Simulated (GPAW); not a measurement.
# NiO2 (P6_3/mmc) in GPAW: single point with LDA

Aim: the single point of NiO2 with LDA.

Everything below comes from runs of GPAW 26.7.0. Logs are shortened: lines on timing, memory, paths and dates and some standing lists are left out, and cuts for length are marked. The log counts tension as positive stress, the text compression.

### Step 1. Starting point

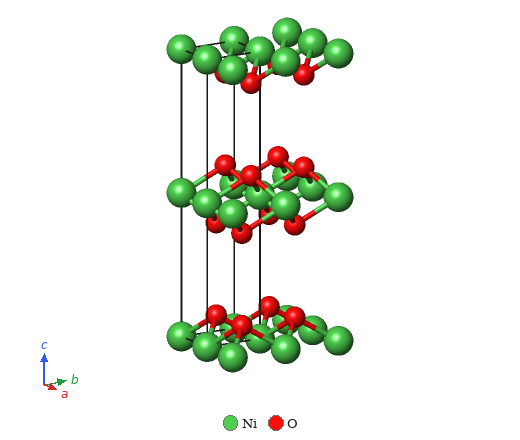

The structure, seen slightly off an axis (nickel green, oxygen red).

The cell comes from a database or a generator and needn't be the stable form of this composition.

### Step 2. Single point, LDA, collinear spin, ferromagnetic start

The input, run.py:

```python
from ase import Atoms
from ase.dft.bandgap import bandgap
from ase.io import write
from ase.units import GPa
from gpaw import GPAW, PW

atoms = Atoms(['Ni', 'Ni', 'O', 'O', 'O', 'O'],
              cell=[[2.9121517351, 0.0, 0.0],
                    [-1.4560758676, 2.5219973823, 0.0],
                    [0.0, 0.0, 10.55527]],
              scaled_positions=[[0.0, 0.0, 0.5],
                                [0.0, 0.0, 0.0],
                                [0.3333333333, 0.6666666667, 0.589079],
                                [0.3333333333, 0.6666666667, 0.910921],
                                [0.6666666667, 0.3333333333, 0.410921],
                                [0.6666666667, 0.3333333333, 0.089079]],
              pbc=True)
atoms.set_initial_magnetic_moments([2.0, 2.0, 0.0, 0.0, 0.0, 0.0])

calc = GPAW(mode=PW(600),
            xc='LDA',
            kpts={'size': (8, 8, 2), 'gamma': True},
            occupations={'name': 'fermi-dirac', 'width': 0.05},
            nbands=48,
            maxiter=120,
            txt='gpaw.txt')
atoms.calc = calc
energy = atoms.get_potential_energy()
forces = atoms.get_forces()
stress = atoms.get_stress()
calc.write('gs.gpw')
write('result.traj', atoms)
print(f'Energy: {energy:.6f} eV')
print('Forces (eV/A):')
print(forces.round(4))
print('Stress (GPa):', (stress / GPa).round(3))
print('Moments:', calc.get_magnetic_moments().round(3))
print('Fermi level:', round(calc.get_fermi_level(), 4), 'eV')
print(f'Gap: {bandgap(calc)[0]:.4f} eV, direct: {bandgap(calc, direct=True)[0]:.4f} eV')
```

Potentials or basis: the program's PAW data sets (release 1.2.1) made for this functional, pw.

Launch:

```sh
$ OMP_NUM_THREADS=1 python run.py
```

gpaw.txt:

```text
__  _  _
 | _ |_)|_||  |
 |__||  | ||/\| - 26.7.0

Input parameters:
  mode=PW(ecut=600.0),
  kpts=MonkhorstPack(size=(8, 8, 2), gamma=True),
  maxiter=120,
  nbands=48,
  occupations=Occupations(name='fermi-dirac', width=0.05),
  xc=XC(name='LDA')

Diagonalizing LCAO Hamiltonian
Converting LCAO to pw mode

        O

        O

       Ni
           O

           O
       Ni

Atoms  # Å, Bohr magnetons
|   | symbol |         x |        y |        z |    initial magnetic moments |
|---|--------|-----------|----------|----------|-----------------------------|
| 0 |     Ni |  0.000000 | 0.000000 | 5.277635 | ( 0.0000,  0.0000,  2.0000) |
| 1 |     Ni |  0.000000 | 0.000000 | 0.000000 | ( 0.0000,  0.0000,  2.0000) |
| 2 |      O | -0.000000 | 1.681332 | 6.217888 | ( 0.0000,  0.0000,  0.0000) |
| 3 |      O | -0.000000 | 1.681332 | 9.615017 | ( 0.0000,  0.0000,  0.0000) |
| 4 |      O |  1.456076 | 0.840666 | 4.337382 | ( 0.0000,  0.0000,  0.0000) |
| 5 |      O |  1.456076 | 0.840666 | 0.940253 | ( 0.0000,  0.0000,  0.0000) |

Unit cell  # Å
| periodic |         x |        y |         z |   lengths |     angles |
|----------|-----------|----------|-----------|-----------|------------|
|      yes |  2.912152 | 0.000000 |  0.000000 |  2.912152 |  90.000000 |
|      yes | -1.456076 | 2.521997 |  0.000000 |  2.912152 |  90.000000 |
|      yes |  0.000000 | 0.000000 | 10.555270 | 10.555270 | 120.000000 |

Number of symmetries: 12
Symmetry operations  # r_c * U_cc + t_c -> r_c
|    | kind |            matrix            |
|----|------|------------------------------|
|  0 |  σ   |  1, 1, 0,  0,-1, 0,  0, 0, 1 |
|  1 |  S6  |  1, 1, 0, -1, 0, 0,  0, 0,-1 |
|  2 |  E   |  1, 0, 0,  0, 1, 0,  0, 0, 1 |
|  3 |  C2  |  1, 0, 0, -1,-1, 0,  0, 0,-1 |
|  4 |  C2  |  0, 1, 0,  1, 0, 0,  0, 0,-1 |
|  5 |  C3  |  0, 1, 0, -1,-1, 0,  0, 0, 1 |
|  6 |  S6  |  0,-1, 0,  1, 1, 0,  0, 0,-1 |
|  7 |  σ   |  0,-1, 0, -1, 0, 0,  0, 0, 1 |
|  8 |  σ   | -1, 0, 0,  1, 1, 0,  0, 0, 1 |
|  9 |  i   | -1, 0, 0,  0,-1, 0,  0, 0,-1 |
| 10 |  C3  | -1,-1, 0,  1, 0, 0,  0, 0, 1 |
| 11 |  C2  | -1,-1, 0,  0, 1, 0,  0, 0,-1 |

BZ-sampling:
  Number of BZ points: 128
  Number of IBZ points: 20

  Monkhorst-Pack size: [8, 8, 2]
  Monkhorst-Pack shift: [0.0625, 0.0625, 0.25]

K-points  # in reciprocal-cell coordinates
|     |                                coordinates |     weight |
|-----|--------------------------------------------|------------|
|   0 | (  0.00000000,   0.00000000,   0.00000000) | 0.00781250 |
|   1 | (  0.00000000,   0.00000000,   0.50000000) | 0.00781250 |
|   2 | (  0.12500000,   0.00000000,   0.00000000) | 0.04687500 |
|   3 | (  0.12500000,   0.00000000,   0.50000000) | 0.04687500 |
|   4 | (  0.25000000,  -0.12500000,   0.00000000) | 0.04687500 |
|   5 | (  0.25000000,  -0.12500000,   0.50000000) | 0.04687500 |
|   6 | (  0.25000000,   0.00000000,   0.00000000) | 0.04687500 |
|   7 | (  0.25000000,   0.00000000,   0.50000000) | 0.04687500 |
|   8 | (  0.37500000,  -0.12500000,   0.00000000) | 0.09375000 |
|   9 | (  0.37500000,  -0.12500000,   0.50000000) | 0.09375000 |
| ... |                                            |            |
|  19 | (  0.50000000,   0.50000000,   0.50000000) | 0.02343750 |

Plane wave coefficients: 2610
Cutoff: 600.0 eV

Spin-components: 2 (collinear spins)
Bands:           48
Projectors:      32
Spin-degeneracy: 1
Datatype:        complex128

Parallelization:
  kpt:    1
  domain: 1
  band:   1

Density:
  Valence electrons: 56.0
  Components: 2
  Grid points: [18 18 60]
  Charge: 0.0  # |e|

Potential:
  Grid points: [18 18 60]

species:
  Ni:
    name:    Nickel
    Z:       28.0
    valence: 16
    core:    12
    charge:  0.0  # [|e|]
    compensation charges:
      type: gauss
      rc: 0.36  # [Å]
      lmax: 2
    cutoffs:
      filter: 2.14  # [Å]
      core: 1.98  # [Å]
    projectors
    | kind |    occ | energy [eV] | rcut [Å] |
    |------|--------|-------------|----------|
    |   4s |  2.000 |      -5.858 |    1.164 |
    |   3p |  6.000 |     -71.266 |    1.207 |
    |   4p |  0.000 |      -1.338 |    1.207 |
    |   3d |  8.000 |      -9.141 |    1.138 |
    |    s |        |      21.353 |    1.164 |
    |    d |        |      18.071 |    1.138 |

    Using partial waves for Ni as LCAO basis

  O:
    name:    Oxygen
    Z:       8.0
    valence: 6
    core:    2
    charge:  0.0  # [|e|]
    compensation charges:
      type: gauss
      rc: 0.21  # [Å]
      lmax: 2
    cutoffs:
      filter: 1.17  # [Å]
      core: 0.83  # [Å]
    projectors
    | kind |    occ | energy [eV] | rcut [Å] |
    |------|--------|-------------|----------|
    |   2s |  2.000 |     -23.752 |    0.688 |
    |   2p |  4.000 |      -9.195 |    0.598 |
    |    s |        |       3.459 |    0.688 |
    |    p |        |      18.016 |    0.598 |
    |    d |        |       0.000 |    0.619 |

    Using partial waves for O as LCAO basis

Reference energy: -90712.824013  # eV

eigensolver:
  PPCG
  Converge bands: occupied
  niter=2

density mixing:
  MSR1-Mixer
  Pratt-step length: 0.05
  Maximum mixing coefficient: 0.75
  Old densities: 10
  SVD Regularization: 0.005
  Good broyden scale: 1.0
  Trust region scale: 1.0
  Backstep threshold: 4.0
  History deletion threshold: 6.0
  Fourier metric: weight=20.0, sigma=0.015

occupation numbers:
  Fermi-Dirac:
    width: 0.0500  # eV

poisson solver:
  ecut: 4800.0  # eV

xc functional:
  name: None

convergence criteria:
- Maximum [total energy] change in last 3 cyles: 0.0005 eV / valence electron
- Maximum integral of absolute [dens]ity change: 0.0001 electrons / valence electron
- Maximum integral of absolute [eigenst]ate change: 4e-08 eV^2 / valence electron
maximum number of iterations: 120

SCF iterations
|iter     | |      energy | eigst |  dens |  magmom |
|---------|-|-------------|-------|-------|---------|
|iter:   1| |  -45.060708 | +0.50 |       |  +4.0009|
|iter:   2| |  -43.730780 | -1.30 | -0.83 |  +3.8436|
|iter:   3| |  -43.388895 | -1.82 | -0.91 |  +2.3547|
|iter:   4| |  -43.805486 | -2.56 | -1.20 |  +0.5389|
|iter:   5| |  -43.844368 | -2.79 | -1.54 |  -0.1550|
|iter:   6| |  -43.891122 | -3.04 | -1.80 |  -0.1490|
|iter:   7| |  -43.821418 | -3.37 | -1.73 |  -0.1415|
|iter:   8| |  -43.830178 | -4.47 | -2.16 |  -0.0982|
|iter:   9| |  -43.832472c| -4.76 | -2.57 |  -0.0052|
|iter:  10| |  -43.832547c| -5.96 | -3.13 |  +0.0051|
|iter:  11| |  -43.832546c| -7.12 | -3.62 |  +0.0018|
|iter:  12| |  -43.832545c| -8.04c| -4.20c|  +0.0002|

Converged in 12 steps
Energy contributions relative to reference atoms: (reference = -90712.824013)

Energy contributions:
  Kinetic:           8.277249
  Coulomb:         -13.977333
  Zero:              0.498798
  External:          0.000000
  Xc:              -38.631245
  Entropy:          -0.000029
  Spinorbit:         0.000000
  ----------------------------
  Free energy:     -43.832560
  Extrapolated:    -43.832545

dipole moment: (-6.135816, -10.627544, -22.239616)  # |e|*Ang

Total magnetic moment: (0.000000, 0.000000, 0.000181)

Local magnetic moments
|        x |        y |         z |
|----------|----------|-----------|
| 0.000000 | 0.000000 | -0.000024 |  # Ni   0
| 0.000000 | 0.000000 | -0.000006 |  # Ni   1
| 0.000000 | 0.000000 |  0.000008 |  # O    2
| 0.000000 | 0.000000 |  0.000001 |  # O    3
| 0.000000 | 0.000000 |  0.000008 |  # O    4
| 0.000000 | 0.000000 |  0.000001 |  # O    5

Fermi level: 1.129
Eigenvalues  # (at kpt = [0.000, 0.000, 0.000])
| band index |      eig [eV] | occ [0-1] |      eig [eV] | occ [0-1] |
|------------|---------------|-----------|---------------|-----------|
|          0 |       -63.362 |     1.000 |       -63.362 |     1.000 |
|        ... |               |           |               |           |
|         20 |        -0.849 |     1.000 |        -0.849 |     1.000 |
|         21 |        -0.422 |     1.000 |        -0.422 |     1.000 |
|         22 |        -0.422 |     1.000 |        -0.422 |     1.000 |
|         23 |        -0.410 |     1.000 |        -0.410 |     1.000 |
|         24 |        -0.410 |     1.000 |        -0.410 |     1.000 |
|         25 |        -0.256 |     1.000 |        -0.256 |     1.000 |
[... 8 lines left out ...]
|         34 |         9.033 |     0.000 |         9.033 |     0.000 |
|         35 |        10.873 |     0.000 |        10.873 |     0.000 |
|        ... |               |           |               |           |
|         47 |        23.550 |     0.000 |        23.550 |     0.000 |

Gap: 0.868 eV
Transition (v -> c):
  (s=0, k=2, n=27, [0.12, 0.00, 0.00]) -> (s=1, k=6, n=28, [0.25, 0.00, 0.00])
Direct/indirect transitions are different
Direct gap: 1.099 eV
Transition at: (s=0->1, k=6, n=27, [0.25, 0.00, 0.00])

Forces  # eV/Ang
|        x |        y |        z |
|----------|----------|----------|
|  0.00000 | -0.00000 |  0.00000 |  # Ni   0
|  0.00000 | -0.00000 |  0.00000 |  # Ni   1
| -0.00000 | -0.00000 | -1.32717 |  # O    2
| -0.00000 | -0.00000 |  1.32758 |  # O    3
|  0.00000 | -0.00000 |  1.32717 |  # O    4
|  0.00000 |  0.00000 | -1.32758 |  # O    5

Stress tensor  # eV/Ang^3
|        x |        y |        z |
|----------|----------|----------|
| 0.170993 | 0.000000 | 0.000000 |
| 0.000000 | 0.170993 | 0.000000 |
| 0.000000 | 0.000000 | 0.100523 |

# Writing to gs.gpw (mode='')
```

Run time: 3.6 min. Hardware: 1 thread of Arm Neoverse N1, shared host; peak memory 0.26 GiB.

Results:

| Property | Result |
| --- | --- |
| Free energy | -43.8326 eV |
| Pressure | -23.6 GPa |
| Largest force | 1.328 eV/Å |
| Band gap on the k mesh | 0.87 eV, indirect (least direct gap 1.10 eV) |
| Net moment | 0.00 μB per cell |

Forces on the atoms (eV/Å):
```
Ni   0.000  0.000  0.000
Ni   0.000  0.000  0.000
O    0.000  0.000 -1.327
O    0.000  0.000  1.328
O    0.000  0.000  1.327
O    0.000  0.000 -1.328
```

Caveat: the cutoff is short for stress and forces, so pressures can be off by a GPa or more; the starting moments collapsed, and a magnetic state may lie lower; the stock nickel data set gives pressures a few GPa off other programs; so large a pressure means that the cell lies far from this level's equilibrium, or that cutoff or potentials fall short.
